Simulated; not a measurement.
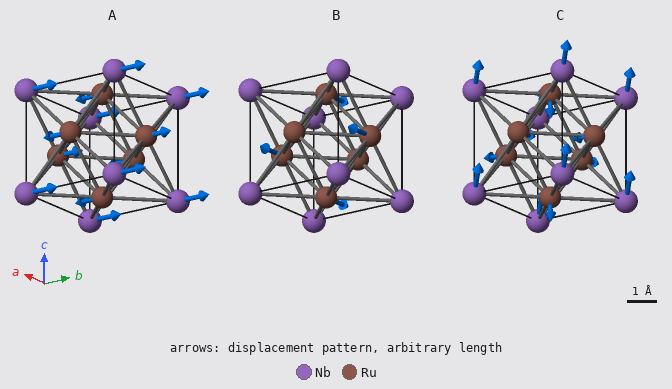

Modes of solid NbRu₃, space group Pm-3m (No. 221), at the zone centre (one member of each degenerate set). The blue arrows give the relative displacements of the atoms. A ball-and-stick model of the cell of the calculation, seen from a free direction.

All numbers below come from an electronic-structure code, DFT PBEsol, scalar-relativistic, plane waves, PAW.

The frequencies depend somewhat on the k-mesh and the smearing.

> Which are infrared-active and which Raman-active?

A is T₁u, infrared-active by symmetry (210 cm⁻¹). B is T₂u, silent by symmetry (neither infrared- nor Raman-active) (163 cm⁻¹). C is T₁u, infrared-active by symmetry (145 cm⁻¹). The crystal has a centre of inversion, so no mode is both. In a metal the free carriers screen the infrared response.

Timing: a run of the PBEsol phonon calculation behind this needed 4 min (wall time) on one thread of Arm Neoverse V2, with a peak memory of 2.1 GiB. The host was shared, and the program was a development build.
